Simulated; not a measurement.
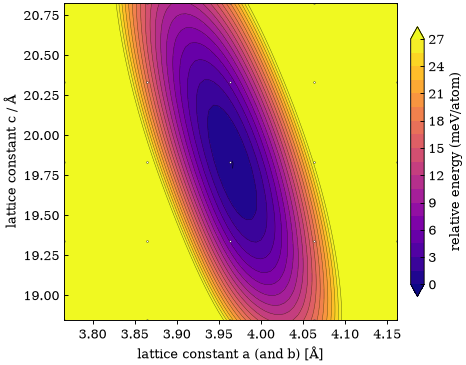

TePt (R-3m, No. 166; 4 atoms in the cell). 
- The energy is mapped over the lattice constants a and c of the conventional cell.
- The first coordinate is: lattice constant a (and b); the second: lattice constant c.
- Nothing is relaxed (fractional coordinates fixed).
- The scan uses a 5 × 5 grid.
- All energies are given in meV/atom relative to the lowest grid point.
- Level of theory: DFT PBEsol, scalar-relativistic, plane waves, PAW. Settings: cutoff 420 eV, k-mesh 12×12×12, gaussian smearing 0.15 eV, no spin polarisation.

Drawn: filled contours, dots at the grid points, one colour for all values above the top of the scale. Between grid points the surface is interpolated.

Q: Where is the minimum, and how stiff is the well along each coordinate?

A: The interpolated minimum is at lattice constant a (and b) ≈ 3.964 Å, lattice constant c ≈ 19.83 Å. The curvatures there are about 24 eV/Å² and 0.17 eV/Å², with a cross term of about 1.4 eV/Å² (per cell of 4 atoms). Round the minimum the valley is strongly tilted: raising lattice constant a (and b) shifts the best value of lattice constant c downwards (coupling k₁₂/√(k₁₁k₂₂) about 0.7).

PAW datasets: the set soft_1.

The run behind this (4 atoms in its input) needed 15 min of wall time on 2 threads of Arm Neoverse N1. The command was `dft run input.yaml --threads 2 --pin off --max-ram 4096MiB --backend cpu --events-out ev --progress --plain --runs-dir out`. The host was shared with other jobs. The program was a development build.
